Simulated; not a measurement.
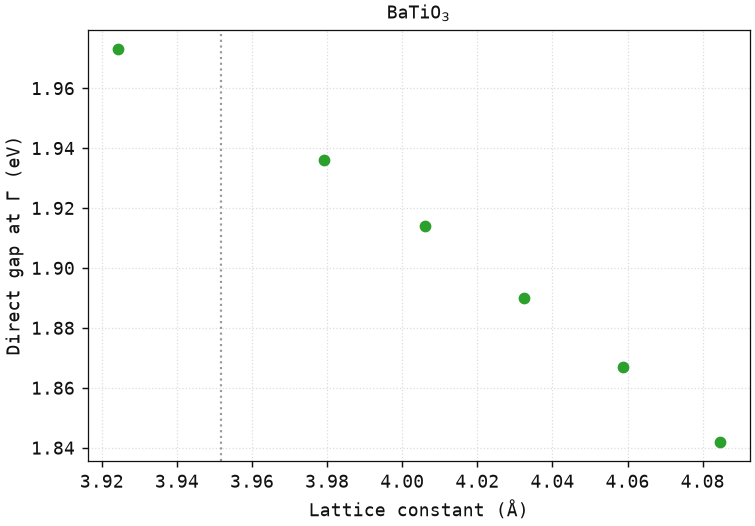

Direct gap at Γ. One run is left out (dotted line).

System: cubic perovskite-type BaTiO₃, space group Pm-3m, 5 atoms in the cell. The cell is scaled uniformly. Method: PBE, built-in PAW, no spin polarisation, no spin-orbit coupling, 7×7×7 k mesh, 420 eV cutoff.

| cell | Γ (eV) |
| --- | --- |
| a = 3.924 Å | 1.97 |
| a = 3.979 Å | 1.94 |
| a = 4.006 Å | 1.91 |
| a = 4.033 Å | 1.89 |
| a = 4.059 Å | 1.87 |
| a = 4.085 Å | 1.84 |

Question: What does the missing run, at a = 3.952 Å, give?

Answer: A fit through the other points against the logarithm of the volume gives 1.95 eV at Γ (a straight line). The run itself gives 1.96 eV, within 0.01 eV of the estimate.

The smallest gap over all k points computed is 1.97, 1.96, 1.91, 1.87, 1.82, 1.78 and 1.73 eV in turn; it lies up to 0.11 eV under the lowest value plotted. LDA, GGA and most meta-GGA functionals understate gaps. BaTiO3 is cubic only at high temperature; at room temperature it is distorted. A mesh with an odd division misses points of the zone boundary, where a smaller gap can lie.

Cost: 7 timed runs behind this (PBE single point; inputs of 5 atoms) took 1.3 to 1.7 s of wall time each (median 1.4 s), on 2 threads of Arm Neoverse V1. Launch command: `dft run input.yaml --threads 2 --pin off --max-ram 5120MiB --backend cpu --events-out ev --progress --plain --runs-dir out`. The hosts were shared, so the times are rough. The program was a development build.
